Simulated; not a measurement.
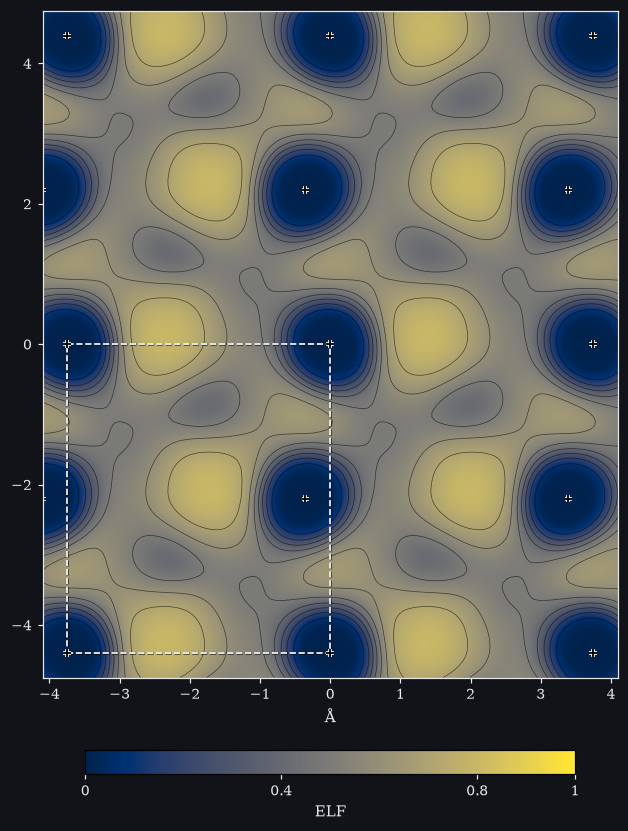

The ELF on a plane through atoms (crosses mark nuclei in the plane).

All numbers below come from DFT, PBE, PAW with the program's default frozen-core files, scalar-relativistic.

Candidates:
A. FeSi2, a = 2.74 Å, b = 2.74 Å, c = 5.23 Å, α = 90.00°, β = 90.00°, γ = 90.00°. Space group P4/mmm; computed pressure about −7 GPa in this cell; the program warned that a starting moment wasn't kept; spin-polarised, but the moments vanished.
B. Be, a = 3.75 Å, b = 3.75 Å, c = 2.30 Å, α = 90.00°, β = 90.00°, γ = 90.00°. Space group P4₂/mnm; a structure from a database of computed crystals, not necessarily the ambient phase; changed on purpose from its base cell (zz strain of +1 %, PAW files).
C. Na, a = 4.26 Å, b = 4.26 Å, c = 4.26 Å, α = 90.00°, β = 90.00°, γ = 90.00°. Space group Im-3m; computed without spin polarisation.

**Which candidate gave the map?**

Candidate B: Be on the (101) plane of the conventional cell, which holds Be. Be–Be (2.23 Å): the ELF peaks at about 0.65 between the atoms.

Run times: 3 timed runs behind this took 2.4 to 30 s of wall time each, on one thread of Arm Neoverse N1 or Arm Neoverse V1. Launch command of the longest: `dft run input.yaml --threads 1 --pin off --max-ram 6144MiB --backend cpu --events-out ev --progress --plain --runs-dir out`. The hosts were shared, and the program was a development build.
